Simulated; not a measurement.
## Single-point calculation, with input and output: ZrN (part 2 of 2)

The same run, continued: ZrN (slab, 10 atoms in the cell); DFT PBE, scalar-relativistic, plane waves, PAW, no spin polarisation; cutoff 420 eV, 21×21×1 k-mesh, Gaussian smearing of 0.05 eV. The structure derives from an entry of the Crystallography Open Database. It belongs to a series of runs on one base structure; here: clean surface.

Geometry of the input (Å; fractional positions):
```
3.2304  0.0000  0.0000
-1.6152  2.7976  0.0000
0.0000  0.0000  29.8692
N  0.3333  0.6667  0.3013
Zr 0.6667  0.3333  0.3455
N  0.0000  0.0000  0.3896
Zr 0.3333  0.6667  0.4338
N  0.6667  0.3333  0.4779
Zr 0.0000  0.0000  0.5222
N  0.3333  0.6667  0.5676
Zr 0.6667  0.3333  0.6131
N  0.0000  0.0000  0.6567
Zr 0.3333  0.6667  0.6991
```

### Output, continued
```
--- Forces (eV/Å), atoms counted from 1 ---
  atom   1  N      0.00000000    -0.00000000     4.72243710
  atom   2  Zr    -0.00000000     0.00000000    -6.49883725
  atom   3  N      0.00000000    -0.00000000     1.20409136
  atom   4  Zr     0.00000000    -0.00000000     0.53697578
  atom   5  N     -0.00000000    -0.00000000     0.05030052
  atom   6  Zr     0.00000000     0.00000000    -0.03948719
  atom   7  N     -0.00000000     0.00000000     0.01680904
  atom   8  Zr    -0.00000000    -0.00000000     0.05676179
  atom   9  N      0.00000000     0.00000000    -0.10369436
  atom  10  Zr     0.00000000     0.00000000     0.05460787
  max |Σ_I F_I| component: 3.53e-5 eV/Å
--- Band table (eV; the first three rows and the last of 48) ---
  k-point 0: bands = ["-45.3384", "-45.2459", "-45.1881", "-44.9650", "-43.8628", "-23.9991", "-23.6995", "-23.2872", "-23.0575", "-23.0575", "-22.9762", "-22.9762", "-22.9729", "-22.9248", "-22.9248", "-22.6197", "-22.6197", "-22.0301", "-21.5664", "-21.5664", "-11.8131", "-11.2627", "-10.5204", "-10.0110", "-7.3320", "-3.0632", "-2.1583", "-1.2119", "-1.2119", "-0.7460", "-0.7348", "-0.7348", "0.2181", "0.2181", "0.6646", "1.1398", "1.1398", "3.0488", "3.2821", "3.9371", "3.9371", "4.0499", "4.2794", "4.2794", "4.6108", "4.8700", "4.8700", "5.3418", "5.9149", "5.9149", "6.2282", "6.2346", "6.2346"]
  k-point 1: bands = ["-45.3359", "-45.2438", "-45.1862", "-44.9631", "-43.8607", "-23.9905", "-23.6954", "-23.2905", "-23.0758", "-23.0630", "-23.0036", "-22.9802", "-22.9689", "-22.9391", "-22.9283", "-22.6371", "-22.6233", "-22.0259", "-21.5867", "-21.5704", "-11.7769", "-11.2416", "-10.5189", "-10.0323", "-7.3301", "-3.0151", "-2.1455", "-1.1931", "-1.1834", "-0.9607", "-0.7232", "-0.5233", "0.0832", "0.2148", "0.7242", "1.0004", "1.0984", "3.0363", "3.2100", "3.8692", "3.9404", "4.1270", "4.1968", "4.3105", "4.6375", "4.8403", "4.9345", "5.4313", "5.8101", "5.9250", "6.2975", "6.3057", "6.4134"]
  k-point 2: bands = ["-45.3287", "-45.2374", "-45.1805", "-44.9577", "-43.8546", "-23.9654", "-23.6845", "-23.3046", "-23.1261", "-23.0790", "-23.0613", "-23.0038", "-22.9920", "-22.9524", "-22.9384", "-22.6867", "-22.6336", "-22.0141", "-21.6453", "-21.5822", "-11.6725", "-11.1826", "-10.5169", "-10.0932", "-7.3228", "-2.8762", "-2.1033", "-1.2014", "-1.1410", "-1.0694", "-0.6925", "-0.3686", "-0.1489", "0.2033", "0.6520", "0.7600", "0.9906", "2.8967", "3.1776", "3.6667", "3.9436", "3.9810", "4.3121", "4.4329", "4.5857", "4.8908", "5.0838", "5.5926", "5.7262", "6.0494", "6.3818", "6.3925", "6.6752"]
  k-point 47: bands = ["-45.2092", "-45.1365", "-45.0881", "-44.8696", "-43.7552", "-23.7673", "-23.7655", "-23.7123", "-23.5959", "-23.5716", "-23.5002", "-23.3574", "-23.2567", "-23.2145", "-23.1488", "-23.0154", "-22.9952", "-22.1640", "-22.1309", "-21.8429", "-10.7609", "-10.7281", "-10.5715", "-10.2476", "-6.9674", "-1.8749", "-1.8703", "-1.7340", "-1.3541", "-1.0225", "-0.7362", "-0.6634", "-0.6413", "-0.6327", "-0.6160", "-0.3134", "-0.1367", "2.3706", "3.5175", "3.8536", "3.8961", "4.1665", "4.9626", "5.2076", "5.3914", "5.8485", "6.1874", "6.2645", "6.8353", "6.9577", "7.5169", "7.5535", "7.9610"]
--- Band densities, each state counted as filled ---
  window                                       electrons  max residual (eV)  cut levels
  e_range: [-2, -1]                             3.551020             3.5e-9           0
  e_range: [-1, -0.5]                           2.489796             3.5e-9           0
  e_range: [-0.5, -0.25]                        1.931973             3.5e-9           0
  e_range: [-0.25, 0]                           2.217687             3.9e-9           0
  e_range: [0, 0.25]                            1.097506             3.4e-6           0
  e_range: [0.25, 0.5]                          0.929705             3.5e-6           0
  e_range: [0.5, 1]                             2.167800             3.3e-6           0
  e_range: [1, 1.5]                             1.981859             3.1e-6           0
```

### File band_densities.tsv
```
# window	n_electrons	max_residual_ev	n_cut_levels
# fermi_ev = 4.205409
# range_zeros_ev = 4.205409
# range_zeros_ev: from where a range's energies are measured, in spin up and in spin down where the run solves two channels
e_range_-2_-1	3.551020	3.497e-9	0
e_range_-1_-0.5	2.489796	3.486e-9	0
e_range_-0.5_-0.25	1.931973	3.531e-9	0
e_range_-0.25_0	2.217687	3.859e-9	0
e_range_0_0.25	1.097506	3.351e-6	0
e_range_0.25_0.5	0.929705	3.480e-6	0
e_range_0.5_1	2.167800	3.259e-6	0
e_range_1_1.5	1.981859	3.075e-6	0
```

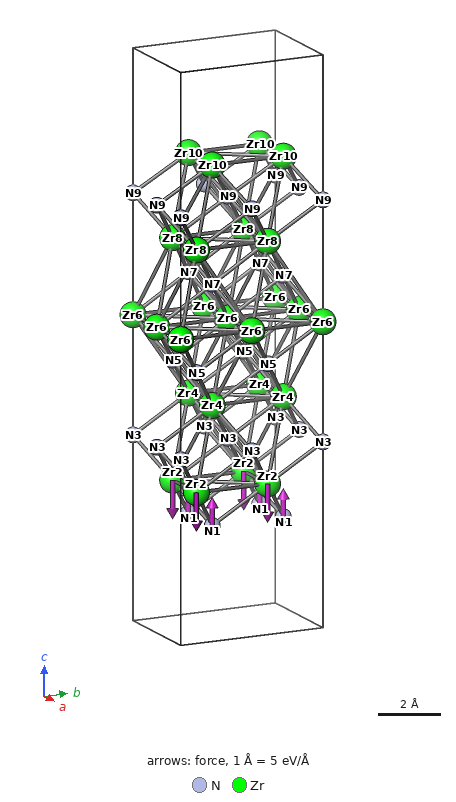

*Forces on the atoms as pink arrows (ball-and-stick view of the 2 × 2 repeat of the cell, with the vacuum cut short, seen slightly off an axis; atoms are numbered from 1 in the order of the input); the smallest are left out.*

The largest act on Zr2 (6.50 eV/Å); N1 (4.72 eV/Å). The geometry is not a stationary point of this energy.

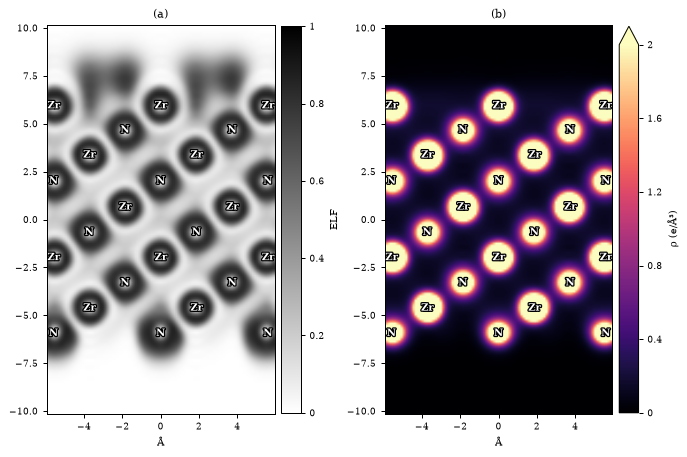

*(a) ELF; (b) valence electron density on the (110) plane of the calculation cell, a cut from vacuum to vacuum.*

Atoms in the plane: N and Zr. Zr–N (2.25 Å): the density is about 0.51 e/Å³ at the midpoint; the ELF peaks at about 0.80 in the valence shell of N, 0.6 Å from its nucleus, and drops to about 0.20 between the two atoms (no shared pair; the contact is polar). Zr–Zr (3.18 Å): the density is about 0.18 e/Å³ at the midpoint; the ELF is about 0.15 at the midpoint (no localised pair between them). Zr–N (2.31 Å): ρ at the midpoint is about 0.44 e/Å³; the ELF peaks at about 0.80 in the valence shell of N, 0.7 Å from its nucleus, and drops to about 0.15 between the two atoms (a polar contact without a shared pair, in a metal). Zr–Zr (3.23 Å): ρ at the midpoint is about 0.16 e/Å³; the ELF is about 0.10 at the midpoint (no localised pair between them). Zr–Zr (3.29 Å): the density is about 0.16 e/Å³ at the midpoint; the ELF is about 0.15 at the midpoint; no shared electron pair. The density dies away to nearly zero in the vacuum. The strong features right at Zr lie inside the PAW spheres (semicore, d or f shells) and say nothing about bonding. The plotted fields are those of the smooth pseudo-waves, so they aren't physical inside the PAW spheres.

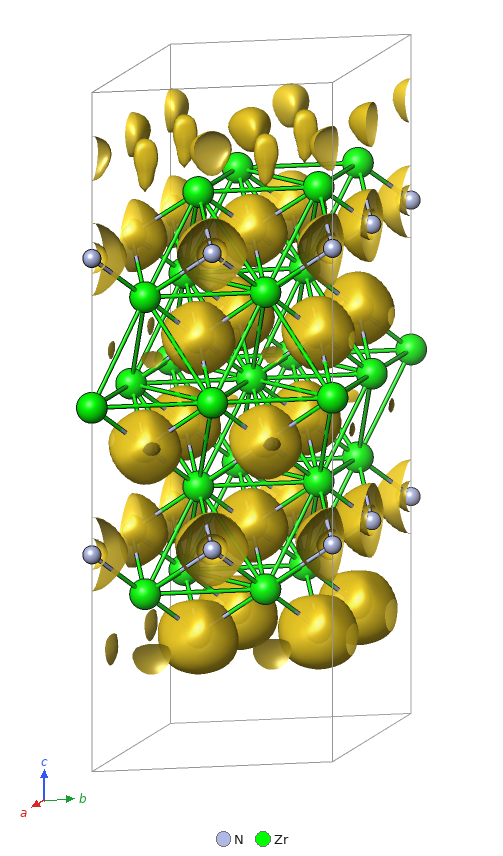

*Isosurface of the electron localisation function at 0.65 (yellow), seen slightly off an axis. Only the valence region is drawn (cores and ρ < 0.01 e/Å³ removed). Sticks mark near contacts.*

Counts are for one cell; the picture repeats the cell along the surface.  Values along some short contacts: Zr–N (2.25 Å): the ELF peaks at about 0.80 in the valence shell of N, 0.6 Å from its nucleus, and drops to about 0.20 between the two atoms; no shared pair; the contact is polar. Zr–Zr (3.18 Å): the ELF is about 0.15 at the midpoint; no shared electron pair.

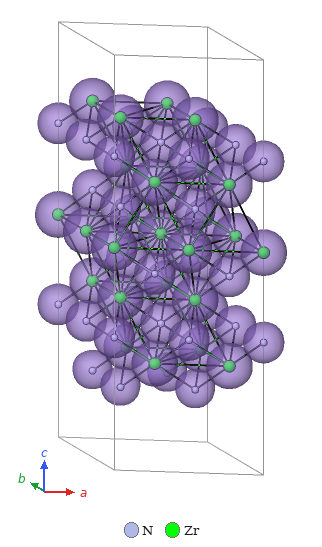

*Isosurface of the valence electron density at 0.6 e/Å³ (purple), seen slightly off an axis. Sticks mark near contacts.*

At this value the density breaks into separate islands; it holds about 70 % of the electrons treated as valence (semicore included). It is pinched off along the Zr–N (2.25 Å), Zr–Zr (3.18 Å), Zr–N (2.31 Å) and Zr–Zr (3.23 Å) contacts. On the grid the lowest density along these lines, outside the cores, is 0.5 e/Å³ (Zr–N, 2.25 Å), 0.19 e/Å³ (Zr–Zr, 3.18 Å), 0.44 e/Å³ (Zr–N, 2.31 Å) and 0.17 e/Å³ (Zr–Zr, 3.23 Å).

The run behind this (10 atoms in its input) took 2.5 min of wall time on one thread of Arm Neoverse V1, with a peak memory of 0.71 GiB. The command was `dft run input.yaml --threads 1 --pin off --max-ram 2211MiB --backend cpu --events-out ev --progress --plain --runs-dir out`. The host was shared, and the program was a development build.
